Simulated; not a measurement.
Cell and atoms:

```
Ti Os
1.0
     3.08056    0.00000    0.00000
     0.00000    3.08056    0.00000
     0.00000    0.00000    3.08056
Ti Os
1 1
Cartesian
  1.5403 1.5403 1.5403
  0.0000 0.0000 0.0000
```

Q: What would you see if this were drawn?

A: Its composition is TiOs. It belongs to space group Pm-3m (No. 221) and has a primitive cubic lattice. This arrangement goes by the name caesium chloride (CsCl, B2) type. Atoms per cell: 2 (1 Ti, 1 Os). Ti bonds to eight Os in a cubic arrangement at 2.67 Å. Os is linked to eight Ti in a cubic arrangement at 2.67 Å. Some metal-metal contacts may not be counted. The bonds build a three-dimensional framework.

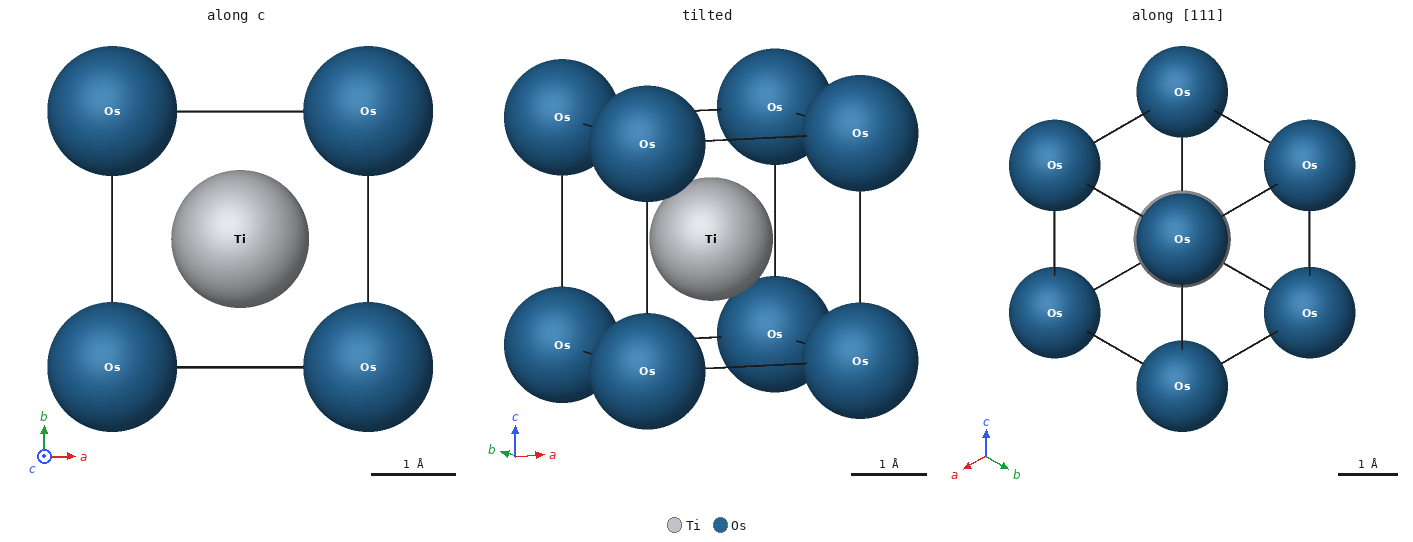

This spheres-only model is shown along the c axis, slightly off an axis and along [111]. The lines enclose the conventional unit cell; boundary atoms appear with their images. Colours: titanium light grey, osmium blue.

The structure was taken from a structure as deposited in the Crystallography Open Database. The structure drawn was relaxed with DFT, r2SCAN, all-electron LAPW, scalar-relativistic.

Run time: the run behind this (2 atoms in its input) took 1.8 min (wall time) on one thread of Arm Neoverse V1, with a peak memory of 0.48 GiB. Command: `dft run input.yaml --threads 1 --pin off --max-ram 2048MiB --backend cpu --events-out ev --progress --plain --runs-dir out`. The host was shared, so the time is rough. The program was a development build.
